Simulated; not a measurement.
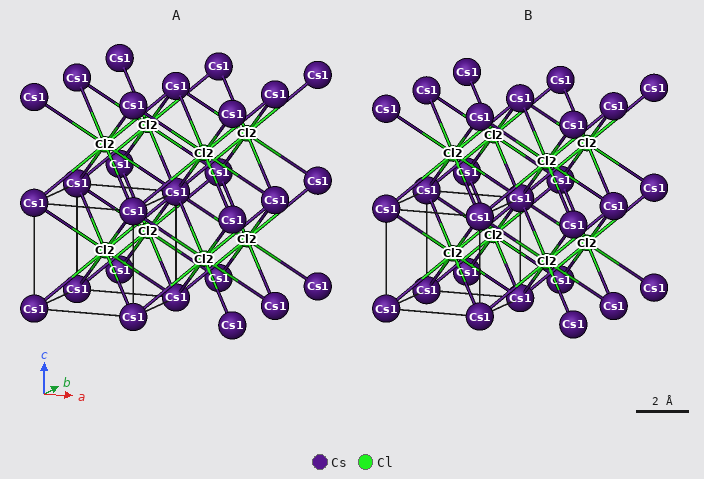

Two geometries of solid CsCl (built on the database structure type), drawn at one scale. One is the start of a relaxation, the other its converged end. A ball-and-stick model of the cell of the calculation, repeated 2 × 2 × 2 with one cell outlined, seen slightly off an axis.

These are results of DFT, LDA, plane waves, PAW, not measurements. Set-up: plane-wave cutoff 420 eV; k-point mesh 6 × 6 × 6; occupations fermi dirac; smearing width 0.02 eV; no spin polarisation; cell and atoms relaxed; force threshold 0.005 eV/Å.

### Which geometry has the lower energy?

Structure B is the relaxed one. The energy falls by 59.3 meV per atom in 4 accepted moves (5 points after the start). All forces vanish by symmetry, so only the cell relaxes. The pressure goes from −2.71 to −0.01 GPa. The SCF was repeated once at an unchanged geometry on a basis and grid sized afresh for the cell, which shifted the energy by 0.1 meV per atom at most. The atoms keep their places relative to the cell (all moves are under 0.005 Å). The volume changes by −15.7 %, with a = b = c 4.203 → 3.970 Å (−5.5 %). Some distances before and after: Cs1–Cl2 3.640 → 3.438 Å. The space group stays Pm-3m (No. 221).

Time and hardware: the LDA relaxation behind this (2 atoms in its input) took 3 s of wall time on 2 threads of Arm Neoverse V2, with a peak memory of 0.31 GiB. Command: `dft run input.yaml --threads 2 --pin off --max-ram 2211MiB --backend cpu --events-out ev --progress --plain --runs-dir out`. The host was shared, and the program was a development build.
